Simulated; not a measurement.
LiMnO$_{2}$

```yaml
crystal:
  lattice:
    - [5.44074, 0.00000, 0.00000]
    - [0.00000, 2.80987, 0.00000]
    - [-2.36769, 0.00000, 4.80626]
  atoms:
    - { symbol: Li, position: [0.00000, 0.50000, 0.50000] }
    - { symbol: Li, position: [0.50000, 0.00000, 0.50000] }
    - { symbol: Mn, position: [0.00000, 0.00000, 0.00000] }
    - { symbol: Mn, position: [0.50000, 0.50000, 0.00000] }
    - { symbol: O, position: [0.22637, 0.50000, 0.23377] }
    - { symbol: O, position: [0.72637, 0.00000, 0.23377] }
    - { symbol: O, position: [0.27363, 0.00000, 0.76623] }
    - { symbol: O, position: [0.77363, 0.50000, 0.76623] }
```

Space group C2/m; a structure from a database of computed crystals, not necessarily the ambient phase; not relaxed (largest force 0.4 eV/Å); computed pressure about 8 GPa in this cell; Hubbard U of 3.9 eV on Mn d only; spin-polarised.

Level of theory: DFT PBE+U, scalar-relativistic, plane waves, PAW.

In a PAW calculation such maps are meaningful between the atoms, not at the nuclei.

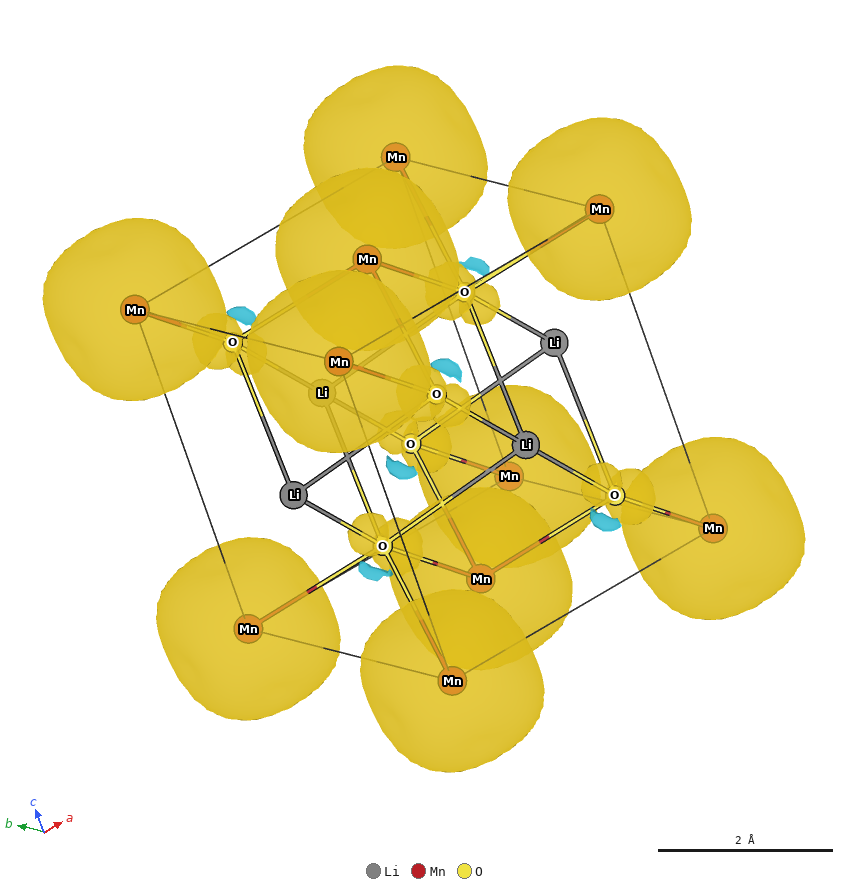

Figure 1. Isosurfaces of the spin density at +0.1 (yellow) and −0.1 e/Å³ (cyan), seen at an oblique angle. Sticks mark near contacts.

Q: Where is the spin, and how is it ordered?

A: The spin density sits on Mn: +3.3 μB (×2) in one cell of 8 atoms: parallel moments, as they must be, since the calculation's own cell holds one magnetic site. The cell of the calculation (4 atoms) carries 4.0 μB of net spin moment.

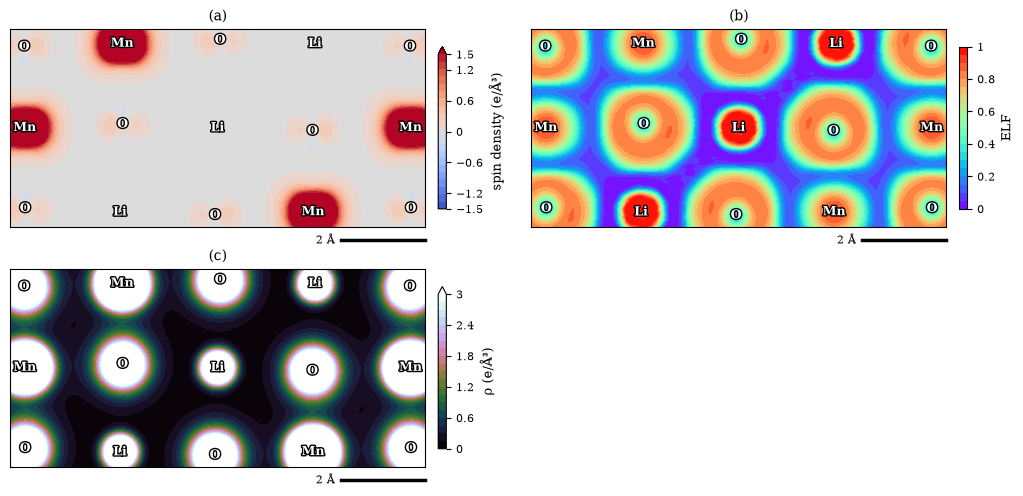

Figure 2. (a) spin density; (b) ELF; (c) valence electron density on the (111) plane of the conventional cell.

Q: Read the bonding off the picture.

A: Atoms in the plane: Li, Mn and O. Mn–O (1.92 Å): ρ at the midpoint is about 0.75 e/Å³; the ELF peaks at about 0.80 in the valence shell of O, 0.6 Å from its nucleus, and is about 0.25 at the midpoint (no shared electron pair shows on this line). Li–O (2.09 Å): ρ at the midpoint is about 0.26 e/Å³; the ELF peaks at about 0.85 in the valence shell of O, 0.6 Å from its nucleus, and falls to about 0 next to Li (an ionic contact with no shared pair). Li–O (2.26 Å): ρ is about 0.19 e/Å³ halfway; the ELF peaks at about 0.85 in the valence shell of O, 0.6 Å from its nucleus, and falls to about 0 next to Li; a closed-shell, largely ionic contact. Between the atoms the lowest density in this plane is 0.06 e/Å³. The features right at Li and Mn lie inside the PAW spheres, where the map follows smoothed inner orbitals and isn't to be read closely.

Q: Does the calculation make it a metal, or give it a gap?

A: It is gapped, with a Kohn–Sham gap of 1.4 eV on the k-point mesh (the band edges may lie off the mesh, which would make the gap smaller).

Cost: the PBE+U single point behind this (4 atoms in its input) needed 28 s (wall time) on one thread of AMD EPYC 9R45 (Zen 5), with a peak memory of 0.66 GiB. The command was `dft run input.yaml --threads 1 --pin off --max-ram 2560MiB --backend cpu --events-out ev --progress --plain --runs-dir out`. The host was shared, so the time is rough. The program was a development build.
